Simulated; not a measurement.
System: SrIr₂.

Space group Fd-3m; the calculation finds a residual pressure of about 3 GPa at this fixed cell. Spin-orbit coupling, left out here, splits and shifts the levels of such heavy elements, by tenths of an eV up to several eV.

```xyz
24
Lattice="7.7000 0.0000 0.0000 0.0000 7.7000 0.0000 0.0000 0.0000 7.7000" Properties=species:S:1:pos:R:3 pbc="T T T"
Sr    3.8500    0.0000    0.0000
Sr    0.0000    3.8500    0.0000
Sr    0.0000    0.0000    3.8500
Sr    3.8500    3.8500    3.8500
Sr    5.7750    1.9250    1.9250
Sr    1.9250    5.7750    1.9250
Sr    1.9250    1.9250    5.7750
Sr    5.7750    5.7750    5.7750
Ir    0.9625    0.9625    0.9625
Ir    4.8125    4.8125    0.9625
Ir    4.8125    0.9625    4.8125
Ir    0.9625    4.8125    4.8125
Ir    0.9625    2.8875    2.8875
Ir    4.8125    6.7375    2.8875
Ir    4.8125    2.8875    6.7375
Ir    0.9625    6.7375    6.7375
Ir    2.8875    2.8875    0.9625
Ir    6.7375    6.7375    0.9625
Ir    6.7375    2.8875    4.8125
Ir    2.8875    6.7375    4.8125
Ir    2.8875    0.9625    2.8875
Ir    6.7375    4.8125    2.8875
Ir    6.7375    0.9625    6.7375
Ir    2.8875    4.8125    6.7375
```

All numbers below come from an electronic-structure code, DFT PBE, scalar-relativistic, plane waves, PAW.

Q: What makes up the frontier states of this crystal?

A: The calculation finds no gap at the Fermi level.
The states at the Fermi level: Ir 5d (over 95 %) by Löwdin projection on a minimal orbital set; in space Ir over 95 % and Sr little.

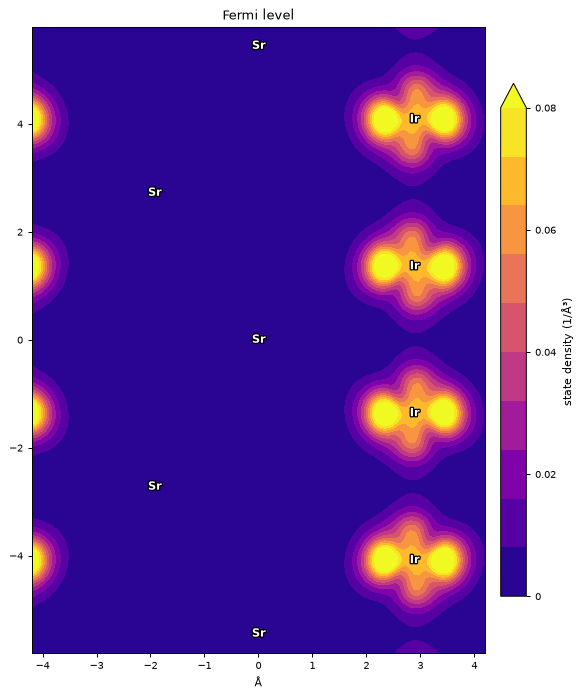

Computed densities of these states (window −0.25 to +0.25 eV about the Fermi level) on the (110) plane of the conventional cell.

Core electrons are frozen (PAW), so the fields are smoothed inside the atomic spheres.

Run times: of two timed runs behind this (inputs of 6 atoms), the shorter took 11 s of wall time and the longer 22 s, on 2 threads of Arm Neoverse V1. Launch command: `dft run input.yaml --threads 2 --pin off --max-ram 4096MiB --backend cpu --events-out ev --progress --plain --runs-dir out`. The hosts were shared with other jobs. The program was a development build.
